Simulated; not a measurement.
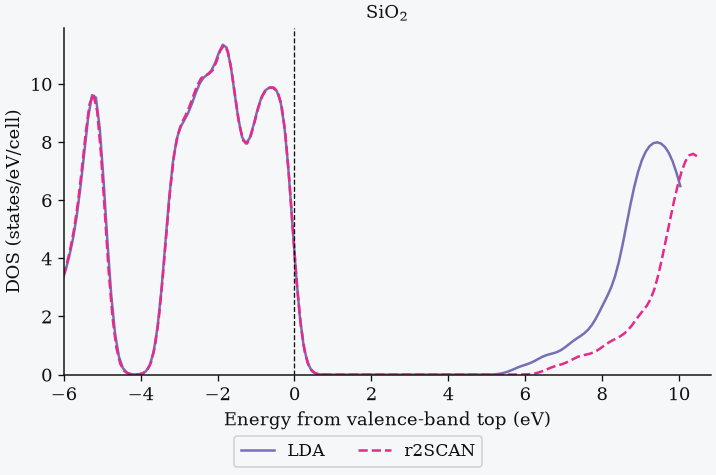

Total densities of states of SiO2, space group Fddd, 12 atoms in the primitive cell (a = 8.74 Å, b = 7.73 Å, c = 5.27 Å, α = 82.15°, β = 61.16°, γ = 36.69°), by two methods on the same cell. The DOS curves are built from the levels of the k mesh with Gaussians 0.55 eV wide, which also blur the band edges; ripples of that width can come from the mesh. Each is counted from its own valence-band top.

> How do the methods compare?

LDA gives a gap of 5.53 eV and r2SCAN gives a gap of 6.39 eV.

Settings. LDA: built-in PAW, no spin polarisation, no spin-orbit coupling, 7×7×7 k mesh, 420 eV cutoff, Fermi-Dirac smearing of 0.05 eV. r2SCAN: built-in PAW, no spin polarisation, no spin-orbit coupling, 7×7×7 k mesh, 500 eV cutoff, Fermi-Dirac smearing of 0.05 eV.

Gaps are the smallest over all k points computed. The PAW data sets were made with another functional. LDA, GGA and most meta-GGA functionals understate gaps. The usual form of SiO2 is α-quartz.

Wall times with 12 atoms in the input: r2SCAN band structure, 42 s on 4 threads of Arm Neoverse V2; LDA band structure, 44 s on 4 threads of Intel Xeon at 2.5 GHz (Skylake/Cascade Lake). The times give a sense of scale, and aren't a controlled comparison. The hosts were shared with other jobs. The program was a development build.
